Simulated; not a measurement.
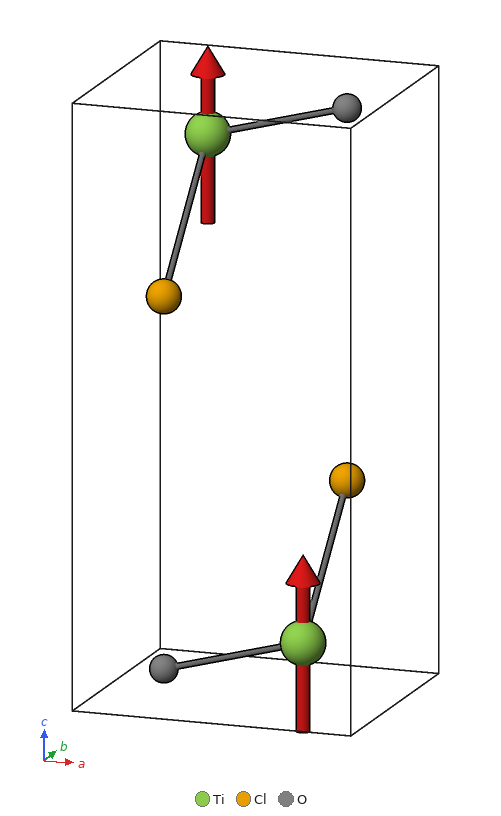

Structure drawing (ball-and-stick), viewed slightly off an axis. The frame is the simulation cell; atoms at its boundary are shown with their periodic copies. Arrows are the site magnetic moments above 0.25 μB (those induced on non-metal atoms are left out); longer means larger, in their computed directions (spin part only); red points roughly along the largest moment (counted as +), blue roughly against it and purple across it.

This is the state reached for TiClO. Computational set-up: DFT, PAW plane waves, PBE, spin-orbit, an energy cutoff of 420 eV, 5×5×3 k-mesh, Fermi-Dirac smearing of 0.1 eV, spinor wavefunctions.

> How are the moments ordered?

Ferromagnetic (within this cell). Site moments: 2 Ti +0.8 μB. The net spin moment of the whole cell is 2.0 μB, including what lies between the atoms and on sites without an arrow.

The structure was taken from a structure as deposited in the Crystallography Open Database, scaled to 98.9 % of the listed volume. The atoms were relaxed in a fixed cell with DFT, PAW plane waves, PBE, spin-orbit.

Timing: the run behind this (6 atoms in its input) took 2.3 min on 2 threads of Arm Neoverse V1, with a peak memory of 0.77 GiB. Launch command: `dft run input.yaml --threads 2 --pin off --max-ram 2560MiB --backend cpu --events-out ev --progress --plain --runs-dir out`. The host was shared, and the program was a development build.
